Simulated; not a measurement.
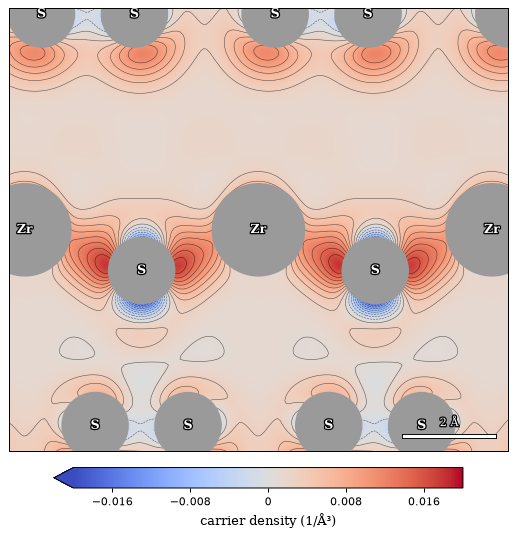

The picture shows: ZrS3. Where the hole sits when 0.1 electron is taken from the 8-atom cell of the calculation (uniform compensating background, atoms fixed); the change of density for each carrier, counted positive where the carrier is: a map on the (010) plane of the conventional cell, with grey discs over the atomic cores. Cores are masked to 1.0 Å (Zr) and 0.7 Å (S).

Space group P2_1/m; not relaxed (largest force 0.4 eV/Å). The cell comes from a database of computed structures, not from a measurement.

Computed with DFT PBE, scalar-relativistic, plane waves, PAW.

Core electrons are frozen (PAW), so the fields are smoothed inside the atomic spheres.

```xyz
8
Lattice="5.1785 0.0000 0.0000 0.0000 3.6516 0.0000 -1.1882 0.0000 9.1208" Properties=species:S:1:pos:R:3 pbc="T T T"
Zr    0.7002    2.7387    5.9449
Zr    3.2901    0.9129    3.1760
S     4.3183    2.7387    1.6044
S    -0.3281    0.9129    7.5164
S     0.7004    0.9129    4.0789
S     3.2899    2.7387    5.0419
S     1.7314    0.9129    7.5138
S     2.2588    2.7387    1.6070
```

Q: Where does the doped charge go?

A: Summed over atomic cells sized by the Bader volumes, the hole divides as S about 90 % and Zr about 10 %; these cells fill 15 % (Zr) and 85 % (S) of the volume.
Over the whole cell, outside the cores, it is densest at the edge of the masked core of S.
The counter-flow of charge adds up to under 0.1 e for each carrier.
These are shares of the net change, screening included; the states that take the carrier can be more concentrated.

Run times: 61 s (hole) and 43 s (base cell), on 2 threads of AMD EPYC 7R43 64-Core Processor (Zen 3) (shared host).
